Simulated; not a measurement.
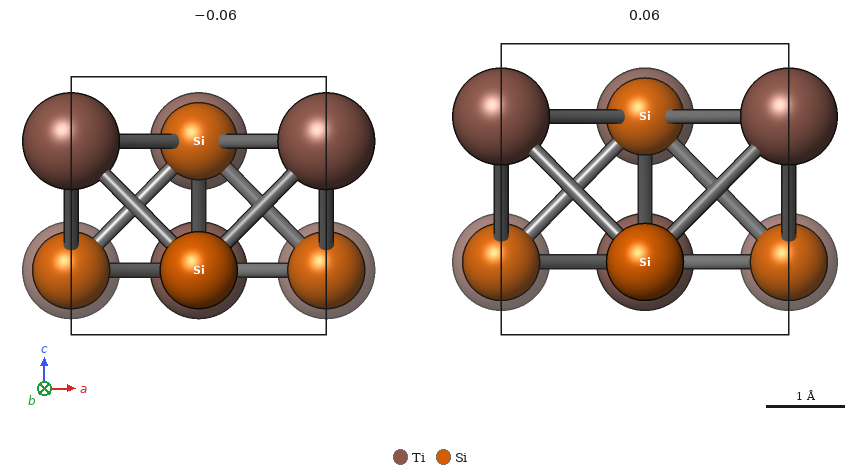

A crystal of TiSi₂ (set up in Cmcm), under equal strain along all axes (cell held, atoms relaxed), with energies (extrapolated to zero smearing) counted from the relaxed crystal, which is the row at zero. The picture shows the first and the last member. A ball-and-stick model of the cell of the calculation, seen along the b axis.

Computed with an electronic-structure code: DFT PBEsol, scalar-relativistic, plane waves, PAW. (plane-wave cutoff 420 eV; k-point mesh 10 × 4 × 10; occupations gaussian; smearing width 0.1 eV; no spin polarisation; atoms relaxed in a fixed cell; force threshold 0.008 eV/Å)

```
strain  energy (meV/atom)  a (Å)   b (Å)  c (Å)
 −0.06             247.34  3.306  12.547  3.342
 −0.04                  ?      ?       ?      ?
 −0.02              24.06  3.447  13.081  3.485
   0.0               0.00  3.517  13.348  3.556
  0.02              21.22  3.587  13.615  3.627
  0.04              79.63  3.658  13.882  3.698
  0.06             168.24  3.728  14.149  3.769
```

Fill in the missing row.

A parabola through three neighbouring rows (−0.06, −0.02, 0.0) gives, with Lagrange weights, (0.3333)(247.34) + (1.0000)(24.06) + (−0.3333)(0.00) = 106.50 meV/atom. The calculation gives 102.84 meV/atom (a = 3.376 Å, b = 12.814 Å, c = 3.413 Å). The estimate is 3.66 meV/atom too high. From the first member to the last: Ti–Ti 3.027 → 3.522 Å, Si–Si 2.860 → 3.309 Å, Si–Si 2.882 → 3.321 Å.

The whole series:

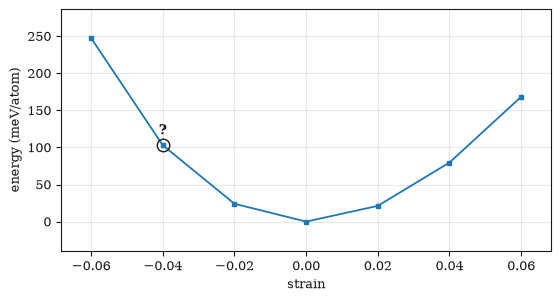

Wall-clock times with 12 atoms in the input, where recorded: PBEsol single point, 38 s on one thread of Intel Xeon 6975P-C (Granite Rapids); PBEsol relaxation (6 runs), 60 to 93 s each on one thread of AMD EPYC 9R45 (Zen 5). Launch command: `dft run input.yaml --threads 1 --pin off --max-ram 2560MiB --backend cpu --events-out ev --progress --plain --runs-dir out`. This isn't a like-for-like benchmark. The hosts were shared, and the program was a development build.
